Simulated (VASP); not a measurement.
**AlP: geometry relaxation (part 1 of 2)**

System: AlP (F-43m, 8 atoms in the cell).
Method: Kohn-Sham DFT of a periodic cell, revPBE with D2, VASP PAW PBE potentials, materialsproject, no spin polarisation (VASP 6.6.1).

The structure derives from an entry of the Crystallography Open Database. It belongs to a series of runs on one base structure; here: volume scaled by 1.04.

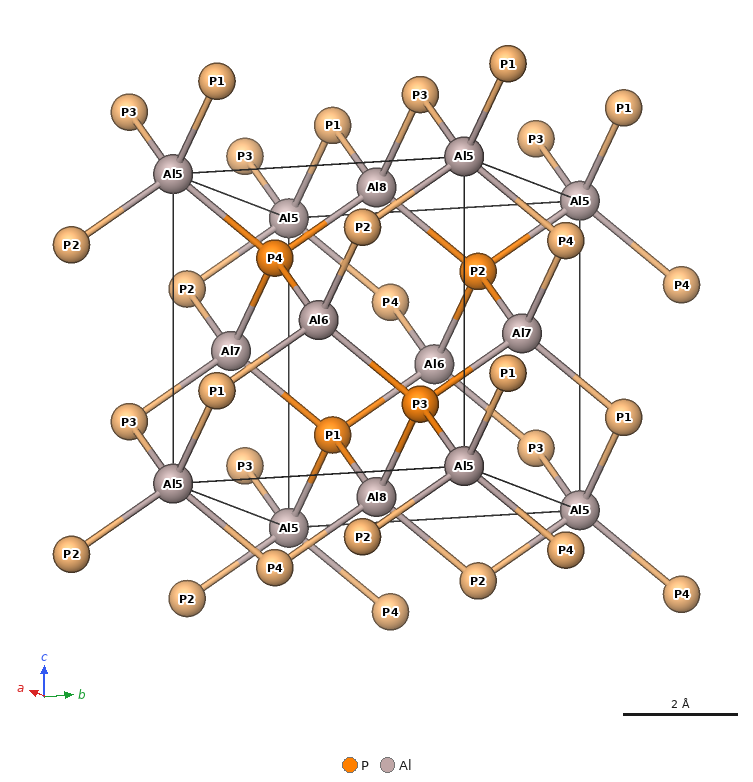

Fig. 1: The starting structure (ball-and-stick view of the cell of the calculation, seen at an oblique angle; neighbours outside the cell are drawn fainter; atoms are numbered from 1 in the order of the input).

### INCAR
```
SYSTEM = AlP
PREC     = Accurate       ! precision mode
ENCUT    = 520            ! plane-wave cutoff, eV
EDIFF    = 1E-6           ! SCF threshold, eV
ISMEAR   = 0              ! smearing method
SIGMA    = 0.05           ! smearing width, eV
LREAL    = .FALSE.        ! projectors in reciprocal space
LASPH    = .TRUE.         ! aspherical terms in the spheres
NELM     = 80             ! most SCF steps
ALGO     = Normal         ! electronic algorithm
ISIF     = 2              ! what is computed and relaxed
LWAVE    = .FALSE.        ! write WAVECAR
LCHARG   = .FALSE.        ! write CHGCAR
GGA      = RE             ! functional
IVDW     = 1              ! dispersion correction
IBRION   = 2              ! ionic algorithm
NSW      = 40             ! ionic steps
EDIFFG   = -0.01          ! ionic threshold
```

### KPOINTS
```
regular mesh
0
G
  5 5 5
  0 0 0
```

### POSCAR
```
P  Al
 1.0000000000000000
     5.5227319100000001    0.0000000000000000    0.0000000000000000
     0.0000000000000000    5.5227319100000001    0.0000000000000000
     0.0000000000000000    0.0000000000000000    5.5227319100000001
 P   Al 
   4   4
Cartesian
  1.3806829775000000  1.3806829775000000  1.3806829775000000
  1.3806829775000000  4.1420489324999998  4.1420489324999998
  4.1420489324999998  4.1420489324999998  1.3806829775000000
  4.1420489324999998  1.3806829775000000  4.1420489324999998
  0.0000000000000000  0.0000000000000000  0.0000000000000000
  0.0000000000000000  2.7613659550000000  2.7613659550000000
  2.7613659550000000  0.0000000000000000  2.7613659550000000
  2.7613659550000000  2.7613659550000000  0.0000000000000000
```

Run as:
```bash
ase convert -i cif -o vasp AlP.cif POSCAR
cat potpaw_PBE.64/P/POTCAR potpaw_PBE.64/Al/POTCAR > POTCAR
mpirun -np 1 vasp_std > vasp.out
```

### OSZICAR
```
N       E                     dE             d eps       ncg     rms          rms(c)
DAV:   1     0.978502274336E+02    0.97850E+02   -0.11989E+04   420   0.123E+03
DAV:   2    -0.328651194951E+02   -0.13072E+03   -0.12447E+03   568   0.176E+02
DAV:   3    -0.407203454826E+02   -0.78552E+01   -0.78050E+01   536   0.449E+01
DAV:   4    -0.408798914910E+02   -0.15955E+00   -0.15910E+00   521   0.761E+00
DAV:   5    -0.408843879621E+02   -0.44965E-02   -0.44958E-02   537   0.123E+00    0.994E+00
DAV:   6    -0.397579175460E+02    0.11265E+01   -0.23450E+00   470   0.596E+00    0.648E+00
DAV:   7    -0.396338665877E+02    0.12405E+00   -0.91280E-01   483   0.389E+00    0.265E+00
DAV:   8    -0.396437539431E+02   -0.98874E-02   -0.76672E-02   485   0.135E+00    0.376E-01
DAV:   9    -0.396445655599E+02   -0.81162E-03   -0.26816E-03   500   0.304E-01    0.178E-01
DAV:  10    -0.396457743063E+02   -0.12087E-02   -0.23078E-03   445   0.277E-01    0.703E-02
DAV:  11    -0.396457627294E+02    0.11577E-04   -0.96650E-05   558   0.442E-02    0.349E-02
DAV:  12    -0.396457757970E+02   -0.13068E-04   -0.19206E-05   460   0.257E-02    0.163E-02
DAV:  13    -0.396457797212E+02   -0.39243E-05   -0.83693E-06   500   0.154E-02    0.706E-03
DAV:  14    -0.396457794344E+02    0.28682E-06   -0.17073E-07   295   0.246E-03
   1 F= -.42493573E+02 E0= -.42493573E+02  d E =-.424936E+02
```

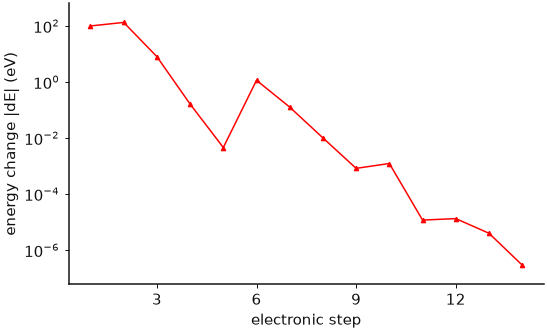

Fig. 2: Convergence of the self-consistent field: energy change |dE| against the electronic step. It takes 14 electronic steps. The density is held fixed in the first few steps, and dE rises again when its update begins.

### Parts of OUTCAR
```
SYSTEM = AlP
   PREC = Accurate
   ENCUT = 520
   EDIFF = 1E-6
   ISMEAR = 0
   LREAL = .FALSE.
   LASPH = .TRUE.
   NELM = 80
   ISIF = 2
   GGA = RE
   IVDW = 1
   IBRION = 2
   NSW = 40
   EDIFFG = -0.01
  IVDW =   1
  VDW_C6 =    7.840  10.790 Jnm^6/mol
  VDW_R0 =    1.705   1.639 A
  VDW_RADIUS =    50.000 A
  VDW_S6 =     1.250
  VDW_SR =     1.000
  VDW_D =    20.000

 ion  position               nearest neighbor table
   1  0.250  0.250  0.250-   5 2.39   6 2.39   7 2.39   8 2.39
   2  0.250  0.750  0.750-   5 2.39   6 2.39   7 2.39   8 2.39
   3  0.750  0.750  0.250-   5 2.39   6 2.39   7 2.39   8 2.39
   4  0.750  0.250  0.750-   5 2.39   6 2.39   7 2.39   8 2.39
   5  0.000  0.000  0.000-   1 2.39   2 2.39   3 2.39   4 2.39
   6  0.000  0.500  0.500-   1 2.39   2 2.39   3 2.39   4 2.39
   7  0.500  0.000  0.500-   1 2.39   2 2.39   3 2.39   4 2.39
   8  0.500  0.500  0.000-   1 2.39   2 2.39   3 2.39   4 2.39

  LATTYP: Found a simple cubic cell.
 ALAT       =     5.5227319100

  Lattice vectors:

 A1 = (   5.5227319100,   0.0000000000,   0.0000000000)
 A2 = (   0.0000000000,   5.5227319100,   0.0000000000)
 A3 = (   0.0000000000,   0.0000000000,   5.5227319100)

Analysis of symmetry for initial positions (statically):
=====================================================================
 Subroutine PRICEL returns following result:

  LATTYP: Found a face centered cubic cell.
 ALAT       =     5.5227319100

  Lattice vectors:

 A1 = (   2.7613659550,  -2.7613659550,   0.0000000000)
 A2 = (   2.7613659550,   0.0000000000,   2.7613659550)
 A3 = (   0.0000000000,  -2.7613659550,   2.7613659550)

   4 primitive cells build up your supercell.

 Routine SETGRP: Setting up the symmetry group for a
 simple cubic supercell.

 Subroutine GETGRP returns: Found 24 space group operations
 (whereof 24 operations were pure point group operations)
 out of a pool of 48 trial point group operations.

The static configuration has the point symmetry T_d .

Analysis of symmetry for dynamics (positions and initial velocities):
=====================================================================
 Subroutine PRICEL returns following result:

  LATTYP: Found a face centered cubic cell.
 ALAT       =     5.5227319100

  Lattice vectors:

 A1 = (   2.7613659550,  -2.7613659550,   0.0000000000)
 A2 = (   2.7613659550,   0.0000000000,   2.7613659550)
 A3 = (   0.0000000000,  -2.7613659550,   2.7613659550)

   4 primitive cells build up your supercell.

 Routine SETGRP: Setting up the symmetry group for a
 simple cubic supercell.

 Subroutine GETGRP returns: Found 24 space group operations
 (whereof 24 operations were pure point group operations)
 out of a pool of 48 trial point group operations.

The dynamic configuration has the point symmetry T_d .

 Subroutine INISYM returns: Found 24 space group operations
 (whereof 24 operations are pure point group operations),
 and found     4 'primitive' translations

----------------------------------------------------------------------------------------

                                     Primitive cell

  volume of cell :      42.1116

  direct lattice vectors                    reciprocal lattice vectors
     2.761365955 -2.761365955  0.000000000     0.181069807 -0.181069807 -0.181069807
     2.761365955  0.000000000  2.761365955     0.181069807  0.181069807  0.181069807
     0.000000000 -2.761365955  2.761365955    -0.181069807 -0.181069807  0.181069807

  length of vectors
     3.905161184  3.905161184  3.905161184     0.313622105  0.313622105  0.313622105

  position of ions in fractional coordinates (direct lattice)
     0.750000000  0.750000000  0.750000000
     0.000000000  0.000000000  0.000000000

  ion indices of the primitive-cell ions
   primitive index   ion index
                 1           1
                 2           5

----------------------------------------------------------------------------------------

 KPOINTS: regular mesh

Automatic generation of k-mesh.
 Grid dimensions read from file:
 generate k-points for:    5    5    5

 Generating k-lattice:

  Cartesian coordinates                     Fractional coordinates (reciprocal lattice)
     0.036213961  0.000000000  0.000000000     0.200000000  0.000000000  0.000000000
     0.000000000  0.036213961  0.000000000     0.000000000  0.200000000  0.000000000
     0.000000000  0.000000000  0.036213961     0.000000000  0.000000000  0.200000000

  Length of vectors
     0.036213961  0.036213961  0.036213961

  Shift w.r.t. Gamma in fractional coordinates (k-lattice)
     0.000000000  0.000000000  0.000000000

 Subroutine IBZKPT returns following result:
 ===========================================

 Found     10 irreducible k-points:

 Following reciprocal coordinates:
            Coordinates               Weight
  0.000000  0.000000  0.000000      1.000000
  0.200000  0.000000  0.000000      6.000000
  0.400000  0.000000  0.000000      6.000000
  0.200000  0.200000  0.000000     12.000000
  0.400000  0.200000  0.000000     24.000000
  0.400000  0.400000  0.000000     12.000000
  0.200000  0.200000  0.200000      8.000000
  0.400000  0.200000  0.200000     24.000000
  0.400000  0.400000  0.200000     24.000000
  0.400000  0.400000  0.400000      8.000000
```
